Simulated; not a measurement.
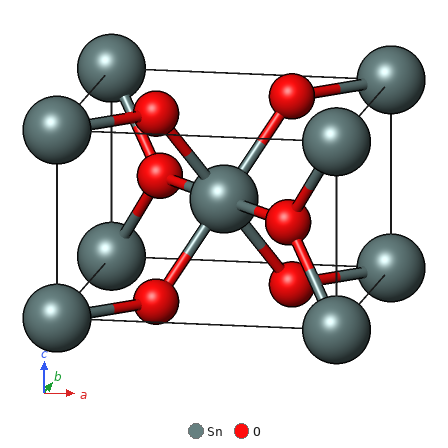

System: SnO₂, space group Pnnm (No. 58). The picture shows the conventional cell.

Structure:
```xyz
6
Lattice="4.7880 0.0000 0.0000 0.0000 4.8666 0.0000 0.0000 0.0000 3.2409" Properties=species:S:1:pos:R:3 pbc="T T T"
Sn    0.0000    0.0000    0.0000
Sn    2.3940    2.4333    1.6204
O     3.3906    3.3042    0.0000
O     0.9966    3.9957    1.6204
O     3.7914    0.8709    1.6204
O     1.3974    1.5624    0.0000
```

Method: all-electron LAPW DFT, no spin polarisation; energies at scaled volumes of the given cell, shape and fractions fixed, counted from the fit's minimum, third-order Birch-Murnaghan fit. Level: PBEsol.

| setting | value |
| --- | --- |
| k mesh | 6×6×8 |
| occupations | Fermi–Dirac |
| smearing width | 0.05 eV |
| potentials | all electron LAPW, scalar relativistic |
| program settings | basis error eV/atom 0.001 |

Predict the energy and pressure against volume. The volume takes the values 11.83, 12.08, 12.33, 12.59, 12.84, 13.09, 13.34 Å³/atom.

A third-order Birch–Murnaghan fit gives V0 = 12.16 Å³/atom, B0 = 200 GPa and B′ = 5.0. The energy is 5.79 meV/atom at volume 11.83 Å³/atom and 59.56 meV/atom at 13.34 Å³/atom; the lowest computed point is at volume 12.08 Å³/atom (0.30 meV/atom), and no other minimum shows. The pressure falls from 5.82 GPa at volume 11.83 Å³/atom to −14.68 GPa at 13.34 Å³/atom, and changes sign near 12.16 Å³/atom.

```
volume (Å³/atom)  energy (meV/atom)  pressure (GPa)
           11.83               5.79            5.82
           12.08               0.30            1.27
           12.33               1.55           -2.77
           12.59               8.76           -6.33
           12.84              21.23           -9.48
           13.09              38.36          -12.25
           13.34              59.56          -14.68
```

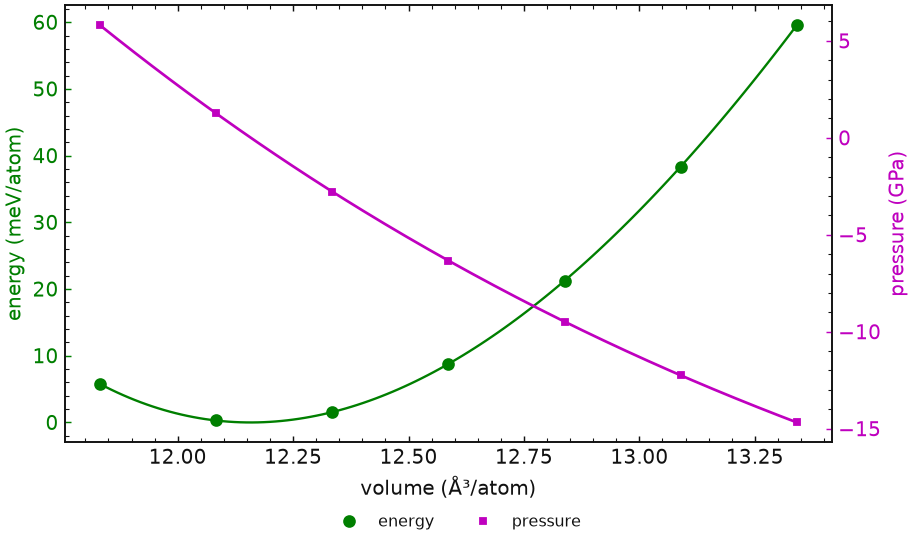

Limits of the calculation: the atomic fractions, and in a volume scan the shape, are frozen while scaling, which makes layered, chain and framework solids too stiff.

Cost: the PBEsol equation of state behind this (6 atoms in its input) needed 4.8 min of wall time on 4 threads of Intel Xeon Platinum 8375C (Ice Lake). The host was shared, and the program was a development build.
